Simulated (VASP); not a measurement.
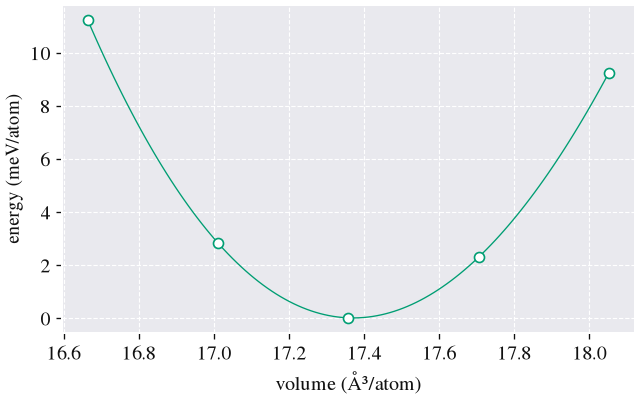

The figure shows the energy against volume for Ti, space group P6_3/mmc (No. 194).

Cell as given: a = 2.937 Å, b = 2.937 Å, c = 4.649 Å, α = 90.00°, β = 90.00°, γ = 120.00°; 2 atoms.

Method: plane-wave DFT, no spin polarisation; energies at scaled volumes of the given cell, shape and fractions fixed, counted from the fit's minimum, third-order Birch-Murnaghan fit (VASP 6.6.1). Level: r2SCAN.

```json
{"setting": "k mesh", "value": "8×8×6"}
{"setting": "occupations", "value": "Fermi–Dirac"}
{"setting": "smearing width", "value": "0.05 eV"}
{"setting": "potentials", "value": "VASP PAW PBE potentials, recommended"}
{"setting": "wave cutoff", "value": "520 eV"}
```

Give the values behind the plot as a table.

| volume (Å³/atom) | energy (meV/atom) |
| --- | --- |
| 16.66 | 11.24 |
| 17.01 | 2.83 |
| 17.36 | 0.00 |
| 17.71 | 2.29 |
| 18.05 | 9.24 |

Keep in mind: the atomic fractions, and in a volume scan the shape, are frozen while scaling, which makes layered, chain and framework solids too stiff.

Time and hardware: 6 timed runs behind this (r2SCAN equation of state; inputs of 2 atoms) took 51 s to 4.9 min of wall time each (median 61 s), on one MPI rank of Intel Xeon Platinum 8488C (Sapphire Rapids). Launch command: `mpirun -np 1 vasp_std > vasp.out`. The hosts were shared with other jobs.
